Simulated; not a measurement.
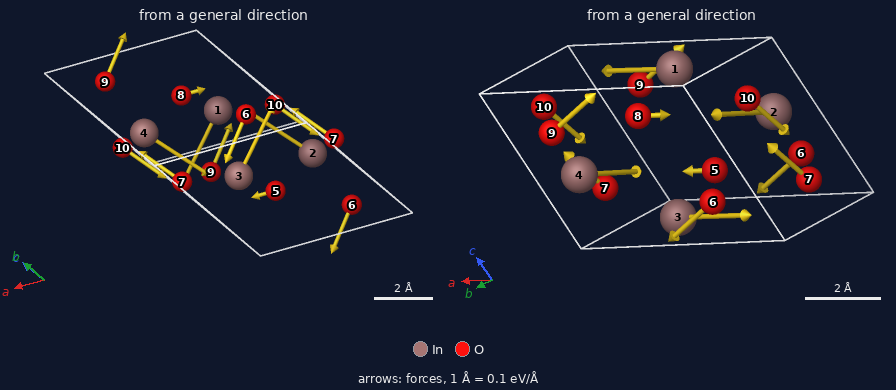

The structure above is drawn in spheres-only style and viewed from two general directions. One cell (the run's own, in a reduced setting) is outlined, and atoms on its boundary appear in each equivalent place. The arrows are the computed forces on the atoms.

System: In2O3. Calculation details: unnamed code, DFT LDA, scalar-relativistic, plane waves, PAW; wavefunction cutoff 420 eV, k-points about 0.23 Å⁻¹ apart, Gaussian smearing of 0.05 eV, no spin polarisation.

**Judging by the arrows, is the geometry relaxed?**

No. The atoms still feel forces of up to about 0.24 eV/Å, far above a usual threshold of 0.01 to 0.03 eV/Å.

**Where does the largest force act?**

All In atoms, about 0.24 eV/Å.

It derives from a structure as deposited in the Crystallography Open Database. The cell was then strained or its atoms displaced on purpose. It was the input of a calculation with the program.

Cost: the LDA single point behind this (10 atoms in its input) took 38 s (wall time) on 2 threads of Intel Xeon at 2.5 GHz (Skylake/Cascade Lake), with a peak memory of 0.64 GiB. The host was shared, and the program was a development build.
